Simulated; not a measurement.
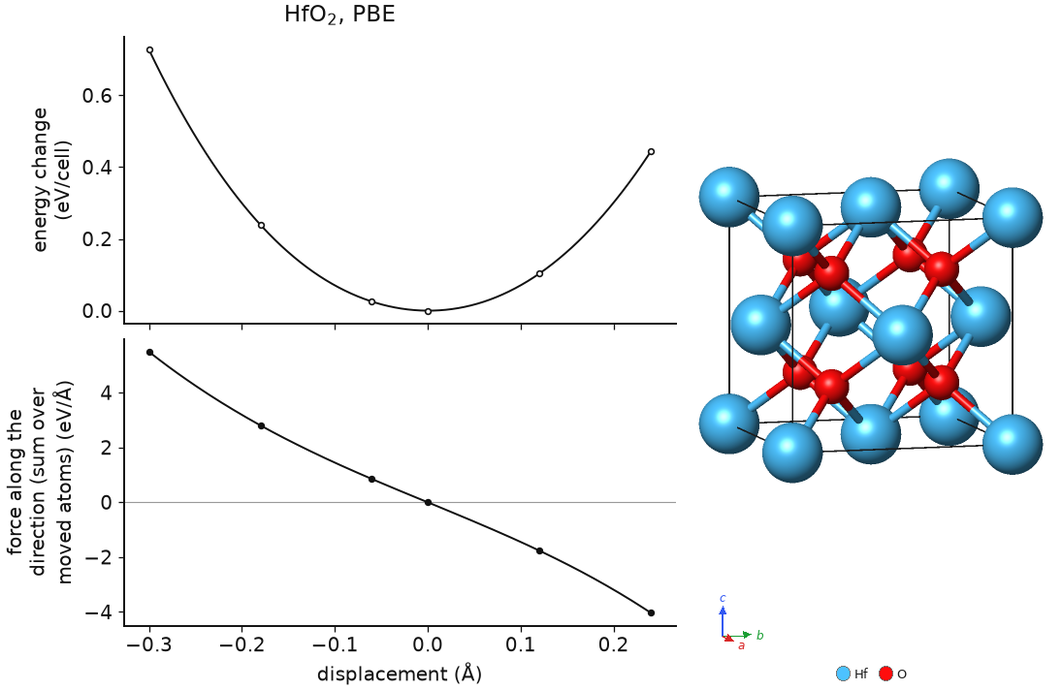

How it was computed, with an electronic-structure code: one atom of a crystal moved along a line, all else fixed, by plane-wave density functional theory with PAW datasets, free energies less that of the undisturbed cell; scalar-relativistic. Level: PBE, no spin polarisation.

- wave cutoff: 420 eV
- k mesh: 6×6×6
- occupations: Gaussian
- smearing width: 0.05 eV
- k shift: (0, 0, 0) (mesh steps)
- start: relaxed
- moved atom: 1
- direction: (−0.7071, 0.7071, 0) (Cartesian unit vector)

The given structure:
```yaml
crystal:
  lattice:
    - [5.09761, 0.00000, 0.00000]
    - [0.00000, -5.09761, 0.00000]
    - [0.00000, 0.00000, -5.09761]
  atoms:
    - { symbol: Hf, position: [0.00000, 0.00000, 0.00000] }
    - { symbol: Hf, position: [0.50000, 0.50000, 0.00000] }
    - { symbol: Hf, position: [0.50000, 0.00000, 0.50000] }
    - { symbol: Hf, position: [0.00000, 0.50000, 0.50000] }
    - { symbol: O, position: [0.25000, 0.25000, 0.25000] }
    - { symbol: O, position: [0.75000, 0.75000, 0.25000] }
    - { symbol: O, position: [0.75000, 0.25000, 0.75000] }
    - { symbol: O, position: [0.25000, 0.75000, 0.75000] }
    - { symbol: O, position: [0.75000, 0.75000, 0.75000] }
    - { symbol: O, position: [0.25000, 0.25000, 0.75000] }
    - { symbol: O, position: [0.25000, 0.75000, 0.25000] }
    - { symbol: O, position: [0.75000, 0.25000, 0.25000] }
```

**Figure.** Energy change and force along the direction (sum over moved atoms) against displacement for HfO₂, space group Fm-3m (No. 225). The cell is drawn beside the plot.

The energy rises on both sides of the starting structure, which is therefore the lowest of these points. The energy change is 0.7276 eV/cell at displacement −0.30 Å and 0.4433 eV/cell at 0.24 Å; the lowest computed point is at displacement 0.00 Å (0.0000 eV/cell), and no other minimum shows. The force along the direction (sum over moved atoms) falls from 5.49 eV/Å at displacement −0.30 Å to −4.03 eV/Å at 0.24 Å, and changes sign near 0.00 Å.

Run times: 6 of the runs behind this (PBE single point; inputs of 12 atoms) took 18 to 55 s of wall time each (median 52 s), on one thread of Intel Xeon Platinum 8259CL (Skylake/Cascade Lake). Launch command: `dft run input.yaml --threads 1 --pin off --max-ram 2560MiB --backend cpu --events-out ev --progress --plain --runs-dir out`. The hosts were shared, and the program was a development build.
